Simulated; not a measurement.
Given this structure:

```
CELL_PARAMETERS angstrom
3.92621 0.00000 0.00000
-1.96310 3.40020 0.00000
0.00000 0.00000 6.43188
ATOMIC_POSITIONS crystal
Ca 0.33333 0.66667 0.25000
Ca 0.66667 0.33333 0.75000
```

> What would you see if this were drawn?

The element is calcium. Symmetry: P6_3/mmc (No. 194), primitive hexagonal lattice. Structure type: hexagonal close-packed (Mg type). The cell holds two atoms. About every Ca there are twelve Ca in an anticuboctahedral arrangement at 3.93 Å. The bonds build a three-dimensional framework.

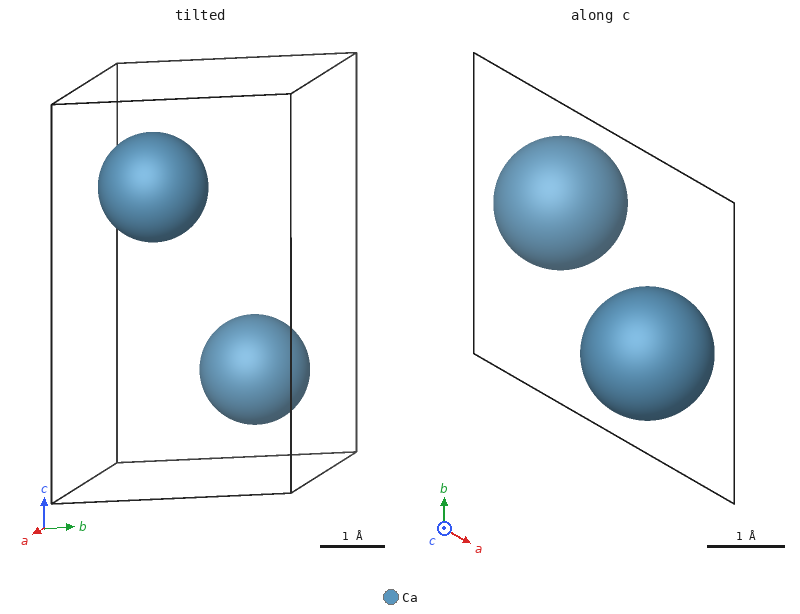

Shown here is a spheres-only view of the crystal, taken slightly off an axis and along the c axis. The conventional unit cell is outlined; an atom on or near a face, edge or corner is repeated at each equivalent position.

The initial geometry was a measured structure from the Crystallography Open Database. The cell was then strained or its atoms displaced on purpose. A calculation with the program used it as input.

Time and hardware: the run behind this (2 atoms in its input) needed 2.9 s of wall time on one thread (processor not recorded). The program was a development build.
